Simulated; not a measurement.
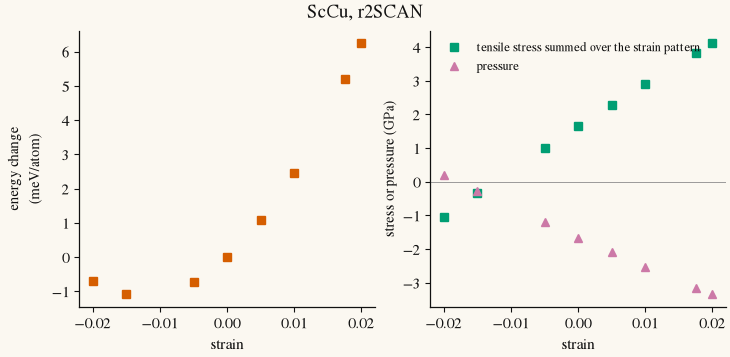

The figure shows the energy change, tensile stress summed over the strain pattern and pressure against strain for ScCu, space group Pm-3m (No. 221).

Structure:
```yaml
crystal:
  lattice:
    - [3.25600, 0.00000, 0.00000]
    - [0.00000, 3.25600, 0.00000]
    - [0.00000, 0.00000, 3.25600]
  atoms:
    - { symbol: Sc, position: [0.50000, 0.50000, 0.50000] }
    - { symbol: Cu, position: [0.00000, 0.00000, 0.00000] }
```

How it was computed, with an electronic-structure code: homogeneous strain of a crystal along one Voigt pattern with engineering shear, fractional coordinates fixed, by plane-wave density functional theory with PAW datasets, free energies less that of the undisturbed cell, pressure positive in compression; scalar-relativistic. Level: r2SCAN, no spin polarisation.

wave cutoff 500 eV; k mesh 14×14×14; occupations Gaussian; smearing width 0.15 eV; k shift (0, 0, 0) (mesh steps); start as given; strain pattern (1, 0, 0, 0, 0, 0) (xx yy zz yz xz xy with engineering shear).

The points at strain −0.0100 and 0.0150 are left out of the plot. What values does the calculation give there?

```json
{"strain": "-0.0100", "energy change (meV/atom)": "-1.08", "tensile stress summed over the strain pattern (GPa)": "0.346", "pressure (GPa)": "-0.746"}
{"strain": "0.0150", "energy change (meV/atom)": "4.20", "tensile stress summed over the strain pattern (GPa)": "3.519", "pressure (GPa)": "-2.939"}
```

Keep in mind: reference crystal is not relaxed.

Time and hardware: 10 of the runs behind this (r2SCAN single point; inputs of 2 atoms) needed 11 to 49 s of wall time each (median 39 s), on one thread of Arm Neoverse N1 or Arm Neoverse V1. Launch command: `dft run input.yaml --threads 1 --pin off --max-ram 2560MiB --backend cpu --events-out ev --progress --plain --runs-dir out`. The hosts were shared, so the times are rough. The program was a development build.
